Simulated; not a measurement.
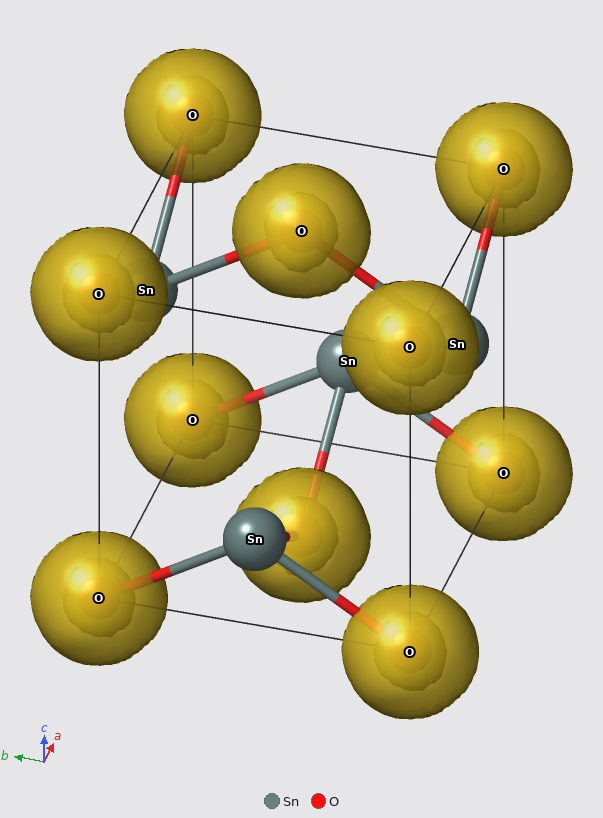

Figure 1: SnO. Isosurface of the ELF at 0.75 (yellow), seen at an oblique angle. Core shells and regions of very low density are left out. Sticks mark near contacts.

Space group P4/nmm; a cell that goes back to a database of computed crystals (as listed there, or changed since), not necessarily the ambient phase.

Method: Kohn-Sham DFT of a periodic cell, RPBE with D3(BJ), built-in PAW.

Core electrons are frozen (PAW), and the valence fields are smoothed inside the atomic spheres.

Input file:

```
crystal:
  lattice:
    - [3.81369522, 0.0, 0.0]
    - [0.0, 3.81369522, 0.0]
    - [0.0, 0.0, 4.8869133]
  atoms:
    - { symbol: Sn, position: [0.5, 0.0, 0.76462614] }
    - { symbol: Sn, position: [0.0, 0.5, 0.23537386] }
    - { symbol: O, position: [0.0, 0.0, 0.0] }
    - { symbol: O, position: [0.5, 0.5, 0.0] }
hamiltonian:
  xc: rpbe
  pseudopotentials: { kind: paw }
  dispersion: d3bj
kpoints:
  mp_grid: { grid: [7, 7, 6] }
scf:
  occupations: { method: fermi_dirac, width: 0.05 }
output:
  forces: true
  stress: true
  write_density: true
  write_potential: true
  elf: true
  volumetric_format: npy
relax:
  f_tol: 0.01
  max_steps: 40
  cell: { stress_tol: 0.05 }
```

Command:

```sh
dft run input.yaml --threads 2 --pin off --max-ram 5632MiB --backend cpu --events-out ev --progress --plain --runs-dir out
```

Below, planes, directions and counts refer to the conventional cell (a = 3.67 Å, b = 3.67 Å, c = 4.19 Å, α = 90.00°, β = 90.00°, γ = 90.00°).

The fields are those of the run's last geometry, not of the input's.

**Where are the electrons localised?**

The surface consists of two regions wrapped around O (the valence shell of each), counted in one cell of 4 atoms. Regions shared between cells count once. Profiles from the grid: Sn–O (2.18 Å): the ELF peaks at about 0.85 in the valence shell of O, 0.6 Å from its nucleus, and is about 0.20 at the midpoint: no localised pair shows between them.

**Does the calculation make it a metal, or give it a gap?**

It is metallic or semimetallic at this level of theory: no gap opens.

The RPBE+D3(BJ) cell relaxation behind this (4 atoms in its input) took 14 s (wall time) on 2 threads of Intel Xeon Platinum 8488C (Sapphire Rapids), with a peak memory of 0.45 GiB. The host was shared, and the program was a development build.
